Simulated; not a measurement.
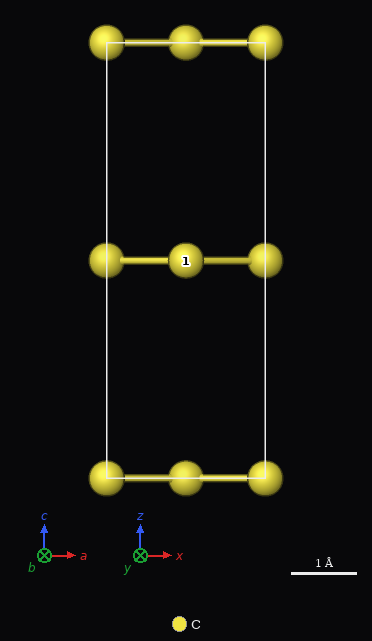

A crystal of C (Fmmm): the cell is strained along x alone, with the atoms kept at their fractional coordinates. x, y and z are the Cartesian axes of the input. The picture shows the reference cell. Style: ball-and-stick. Shown: the conventional cell (4 times the calculation's cell), repeated 1 × 1 × 1 with one cell outlined, along the b axis. Lengths and directions refer to the drawn axes.

Theory: DFT LDA, scalar-relativistic, plane waves, PAW. (plane-wave cutoff 420 eV; k-point mesh 16 × 16 × 16; occupations gaussian; smearing width 0.03 eV; no spin polarisation). Energies (free energies at the smearing named) are counted from the relaxed crystal.

The input:
```yaml
crystal:
  lattice:
    - [0.0, 2.1166507492, 3.3597492418]
    - [1.2227846677, 0.0, 3.3597492418]
    - [1.2227846677, 2.1166507492, 0.0]
  atoms:
    - { symbol: C, position: [0.1667065656, 0.8332934344, 0.1667065656] }
    - { symbol: C, position: [0.8332934344, 0.1667065656, 0.8332934344] }
basis:
  ecutwfc: 420
kpoints:
  mp_grid: { grid: [16, 16, 16] }
hamiltonian:
  xc: lda
scf:
  occupations: { method: gaussian, width: 0.03 }
output:
  forces: true
  stress: true
  eigenvalues: true
  write_density: true
  write_potential: true
  elf: true
  volumetric_format: npy
```

Run as
```bash
dft run input.yaml --threads 1 --pin off --max-ram 2560MiB --backend cpu --events-out ev --progress --plain --runs-dir out
```

Question: Predict the energy profile (the strain: −0.0600, −0.0450, −0.0300, −0.0150, 0.0000, 0.0150, 0.0300, 0.0450, 0.0525, 0.0600).

Answer:
```
 strain  E − E(ref) (meV/atom)
−0.0600                  123.8
−0.0450                   67.6
−0.0300                   29.2
−0.0150                    7.1
 0.0000                    0.0
 0.0150                    6.5
 0.0300                   25.4
 0.0450                   55.5
 0.0525                   74.5
 0.0600                   95.8
```

Of the computed points the lowest is at the strain 0.00, 0.0 meV/atom. At the ends of the scan the energy is 123.8 meV/atom (−0.06) and 95.8 meV/atom (0.06). The curvature at zero strain, (1/V) d²E/dε², is about 1100 GPa; it is C₁₁ with clamped ions. The distortion keeps the space group Fmmm. At the strain −0.06 the cell of the drawing goes a 2.446 → 2.299 Å.

Time and hardware: 10 of the runs behind this (LDA single point; inputs of 2 atoms) took 4.7 to 7.5 s of wall time each (median 5.3 s), on one thread of Arm Neoverse V2. The hosts were shared with other jobs. The program was a development build.
